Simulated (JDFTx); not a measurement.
## Electronic-structure run of Ge

- system: Ge (I4₁/amd, 2 atoms in the cell)
- method: Kohn-Sham DFT of a periodic cell, PBE, PseudoDojo-SR-PBE-0.5-standard, no spin polarisation (JDFTx 1.7.0 (patched build))

The structure derives from a Materials Project entry.

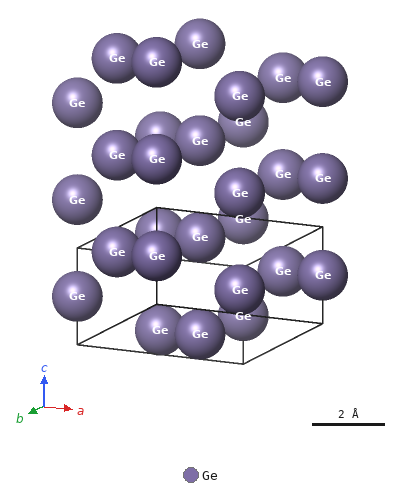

**Figure 1.** The input geometry (spheres-only view of the cell 2 times as large as that of the calculation, set on its symmetry axes, repeated 1 × 1 × 3, seen at an oblique angle).

Input:
```
lattice \
   -4.8650804796     4.8650804796     4.8650804796 \
    4.8650804796    -4.8650804796     4.8650804796 \
    2.6407271787     2.6407271787    -2.6407271787
coords-type Lattice
ion Ge     0.5000000000     0.5000000000     0.0000000000 1
ion Ge     0.2500000000     0.7500000000     0.5000000000 1

ion-species pseudo/Ge.upf
elec-cutoff 39 312
elec-ex-corr gga-PBE
elec-smearing Fermi 0.0018374661
elec-n-bands 21
electronic-minimize nIterations 30 energyDiffThreshold 1e-06
davidson-band-ratio 1.3
forces-output-coords Cartesian
include path.kpoints
symmetries none
fix-electron-density run.$VAR

dump-name bands.$VAR
dump End Ecomponents EigStats BandEigs Kpoints Forces
```

File path.kpoints:
```
kpoint +0.0000000000 +0.0000000000 +0.0000000000 0.020000000000
kpoint +0.0000000000 +0.0000000000 +0.1250000000 0.020000000000
kpoint +0.0000000000 +0.0000000000 +0.2500000000 0.020000000000
kpoint +0.0000000000 +0.0000000000 +0.3750000000 0.020000000000
kpoint +0.0000000000 +0.0000000000 +0.5000000000 0.020000000000
kpoint -0.1250000000 +0.1250000000 +0.5000000000 0.020000000000
kpoint -0.2500000000 +0.2500000000 +0.5000000000 0.020000000000
kpoint -0.3750000000 +0.3750000000 +0.5000000000 0.020000000000
kpoint -0.5000000000 +0.5000000000 +0.5000000000 0.020000000000
kpoint -0.4285714286 +0.4285714286 +0.4285714286 0.020000000000
kpoint -0.3571428571 +0.3571428571 +0.3571428571 0.020000000000
kpoint -0.2857142857 +0.2857142857 +0.2857142857 0.020000000000
kpoint -0.2142857143 +0.2142857143 +0.2142857143 0.020000000000
kpoint -0.1428571429 +0.1428571429 +0.1428571429 0.020000000000
kpoint -0.0714285714 +0.0714285714 +0.0714285714 0.020000000000
kpoint +0.0000000000 +0.0000000000 +0.0000000000 0.020000000000
kpoint +0.0404569765 +0.0404569765 -0.0404569765 0.020000000000
kpoint +0.0809139530 +0.0809139530 -0.0809139530 0.020000000000
kpoint +0.1213709295 +0.1213709295 -0.1213709295 0.020000000000
kpoint +0.1618279060 +0.1618279060 -0.1618279060 0.020000000000
kpoint +0.2022848825 +0.2022848825 -0.2022848825 0.020000000000
kpoint +0.2427418590 +0.2427418590 -0.2427418590 0.020000000000
kpoint +0.2831988355 +0.2831988355 -0.2831988355 0.020000000000
kpoint +0.3236558120 +0.3236558120 -0.3236558120 0.020000000000
kpoint +0.3089246496 +0.3089246496 -0.2089246496 0.020000000000
kpoint +0.2941934872 +0.2941934872 -0.0941934872 0.020000000000
kpoint +0.2794623248 +0.2794623248 +0.0205376752 0.020000000000
kpoint +0.2647311624 +0.2647311624 +0.1352688376 0.020000000000
kpoint +0.2500000000 +0.2500000000 +0.2500000000 0.020000000000
kpoint +0.1666666667 +0.3333333333 +0.1666666667 0.020000000000
kpoint +0.0833333333 +0.4166666667 +0.0833333333 0.020000000000
kpoint +0.0000000000 +0.5000000000 +0.0000000000 0.020000000000
kpoint -0.0809139530 +0.5440860470 +0.0809139530 0.020000000000
kpoint -0.1618279060 +0.5881720940 +0.1618279060 0.020000000000
kpoint -0.2427418590 +0.6322581410 +0.2427418590 0.020000000000
kpoint -0.3236558120 +0.6763441880 +0.3236558120 0.020000000000
kpoint -0.3589246496 +0.6410753504 +0.3589246496 0.020000000000
kpoint -0.3941934872 +0.6058065128 +0.3941934872 0.020000000000
kpoint -0.4294623248 +0.5705376752 +0.4294623248 0.020000000000
kpoint -0.4647311624 +0.5352688376 +0.4647311624 0.020000000000
kpoint -0.5000000000 +0.5000000000 +0.5000000000 0.020000000000
kpoint +0.0000000000 +0.0000000000 +0.5000000000 0.020000000000
kpoint +0.0312500000 +0.0312500000 +0.4687500000 0.020000000000
kpoint +0.0625000000 +0.0625000000 +0.4375000000 0.020000000000
kpoint +0.0937500000 +0.0937500000 +0.4062500000 0.020000000000
kpoint +0.1250000000 +0.1250000000 +0.3750000000 0.020000000000
kpoint +0.1562500000 +0.1562500000 +0.3437500000 0.020000000000
kpoint +0.1875000000 +0.1875000000 +0.3125000000 0.020000000000
kpoint +0.2187500000 +0.2187500000 +0.2812500000 0.020000000000
kpoint +0.2500000000 +0.2500000000 +0.2500000000 0.020000000000
```

Machine: 1 thread of Arm Neoverse V2, 24 GiB of memory available, shared host.

Launch command:
```bash
jdftx -c 1 -i bands.in -o bands.out
```

The program's output:
```
*************** JDFTx 1.7.0 (patched build) ***************

Input parsed successfully to the following command list (including defaults):
[... the input with its defaults ...]

---------- Initializing the Grid ----------
R =
[     -4.86508      4.86508      4.86508  ]
[      4.86508     -4.86508      4.86508  ]
[      2.64073      2.64073     -2.64073  ]
unit cell volume = 250.014
G =
[  -3.95e-19   0.645743    1.18967  ]
[   0.645743  -3.95e-19    1.18967  ]
[   0.645743   0.645743 -3.30937e-18  ]
Minimum fftbox size, Smin = [  60  60  60  ]
Chosen fftbox size, S = [  60  60  60  ]

---------- Initializing tighter grid for wavefunction operations ----------
R =
[     -4.86508      4.86508      4.86508  ]
[      4.86508     -4.86508      4.86508  ]
[      2.64073      2.64073     -2.64073  ]
unit cell volume = 250.014
G =
[  -3.95e-19   0.645743    1.18967  ]
[   0.645743  -3.95e-19    1.18967  ]
[   0.645743   0.645743 -3.30937e-18  ]
Minimum fftbox size, Smin = [  44  44  44  ]
Chosen fftbox size, S = [  48  48  48  ]

---------- Exchange Correlation functional ----------
Initalized PBE GGA exchange.
Initalized PBE GGA correlation.

---------- Setting up pseudopotentials ----------
Width of ionic core gaussian charges (only for fluid interactions / plotting) set to 0

Reading pseudopotential file 'pseudo/Ge.upf':
  'Ge' pseudopotential, 'PBE' functional
  Generated using ONCVPSP code by D. R. Hamann
  14 valence electrons, 3 orbitals, 6 projectors, 1001 radial grid points, with lMax = 2
    3D    l: 2   occupation: 10.0   eigenvalue: -1.077154
    4S    l: 0   occupation:  2.0   eigenvalue: -0.431124
    4P    l: 1   occupation:  2.0   eigenvalue: -0.143154
  Core radius for overlap checks: 1.83 bohrs.

Initialized 1 species with 2 total atoms.

Folded 50 k-points by 1x1x1 to 50 k-points.

---------- Setting up k-points, bands, fillings ----------
No reducable k-points.
Computing the number of bands and number of electrons
Calculating initial fillings.
nElectrons:  28.000000   nBands: 21   nStates: 50

----- Setting up reduced wavefunction bases (one per k-point) -----
average nbasis = 2911.040 , ideal nbasis = 2908.402

---------- Setting up ewald sum ----------
Optimum gaussian width for ewald sums = 2.219675 bohr.
Real space sum over 1859 unit cells with max indices [  6  6  5  ]
Reciprocal space sum over 3375 terms with max indices [  7  7  7  ]

---------- Allocating electronic variables ----------
Reading n from file 'run.n' ... done
Initializing wave functions:  linear combination of atomic orbitals
Note: number of bands (21) exceeds available atomic orbitals (18)

----------- Band structure minimization -------------
Minimization will be done independently for each quantum number.

---- Minimization of quantum number:     0  [ +0.0000000 +0.0000000 +0.0000000 ]  0.040000000 ----
BandDavidson: Iter:   0  Eband: +0.134729963095951
BandDavidson: Iter:   1  Eband: +0.080708424813031  dEband: -5.402154e-02
BandDavidson: Iter:   2  Eband: +0.075372302253185  dEband: -5.336123e-03
BandDavidson: Iter:   3  Eband: +0.074327025030063  dEband: -1.045277e-03
[... 664 lines of inner loops ...]
BandDavidson: Iter:   6  Eband: +0.051416032908285  dEband: -3.695940e-06
BandDavidson: Iter:   7  Eband: +0.051415052337919  dEband: -9.805704e-07
BandDavidson: Converged (dEband<1.000000e-06)
	FillingsUpdate:  mu: +0.455729936  nElectrons: 28.000000
WARNING: these k-points are no uniform mesh, so that mu and the fillings of partly filled bands are only those of these points: take mu from the calculation that made the density or potential.

Dumping 'bands.eigStats' ...
	eMin: -0.456329 at state 15 ( [ +0.000000 +0.000000 +0.000000 ] spin 0 )
	HOMO: +0.441822 at state 2 ( [ +0.000000 +0.000000 +0.250000 ] spin 0 )
	mu  : +0.455730
	LUMO: +0.456557 at state 45 ( [ +0.125000 +0.125000 +0.375000 ] spin 0 )
	eMax: +1.069856 at state 8 ( [ +0.500000 +0.500000 +0.500000 ] spin 0 )
	HOMO-LUMO gap: +0.014734
	Optical gap  : +0.043655 at state 19 ( [ +0.161828 +0.161828 -0.161828 ] spin 0 )
Done!
```

Results in brief:

```tsv
quantity	value
outcome	converged
space group (tolerance 0.01 Å)	I4₁/amd (141)
electrons treated	28
Fermi energy	12.405 eV
gap on the band path	0.00 eV
wall time	46 s
peak memory	0.11 GiB
```
